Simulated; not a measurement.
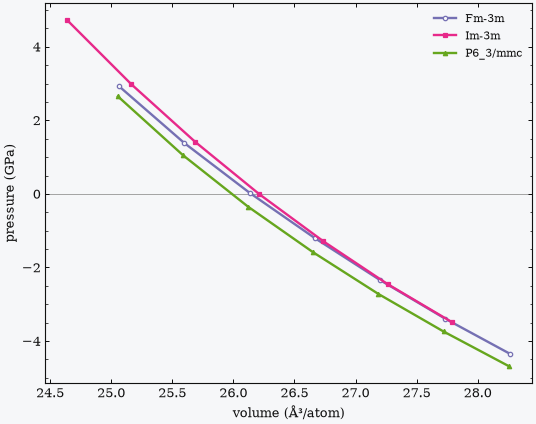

The picture above shows the pressure against volume, with one curve for each structure, for Sb.

Calculation: plane-wave DFT, no spin polarisation; energies at scaled volumes of the given cell, shape and fractions fixed, counted from the fit's minimum, third-order Birch-Murnaghan fit. Level: PBEsol.

```json
{"setting": "occupations", "value": "Fermi–Dirac"}
{"setting": "smearing width", "value": "0.05 eV"}
{"setting": "potentials", "value": "built-in PAW"}
{"setting": "wave cutoff", "value": "420 eV"}
{"setting": "density cutoff", "value": "1680 eV"}
```

Settings that differ: Fm-3m: k mesh 10×10×10; Im-3m: k mesh 10×10×10; P6_3/mmc: k mesh 9×9×5.

The numbers behind the figure:

Fm-3m:
```csv
volume (Å³/atom),pressure (GPa)
25.07,2.92
25.60,1.38
26.13,0.03
26.67,-1.20
27.20,-2.34
27.73,-3.39
28.27,-4.35
```

Im-3m:
```csv
volume (Å³/atom),pressure (GPa)
24.64,4.72
25.16,2.98
25.69,1.41
26.21,-0.01
26.74,-1.29
27.26,-2.45
27.79,-3.48
```

P6_3/mmc:
```csv
volume (Å³/atom),pressure (GPa)
25.05,2.65
25.59,1.05
26.12,-0.35
26.65,-1.59
27.19,-2.72
27.72,-3.74
28.25,-4.68
```

Timing: 3 timed runs behind this (PBEsol equation of state) needed 14 to 16 s of wall time each, on 1 to 2 threads of Arm Neoverse V1 or Intel Xeon at 2.3 GHz. The hosts were shared, so the times are rough. The program was a development build.
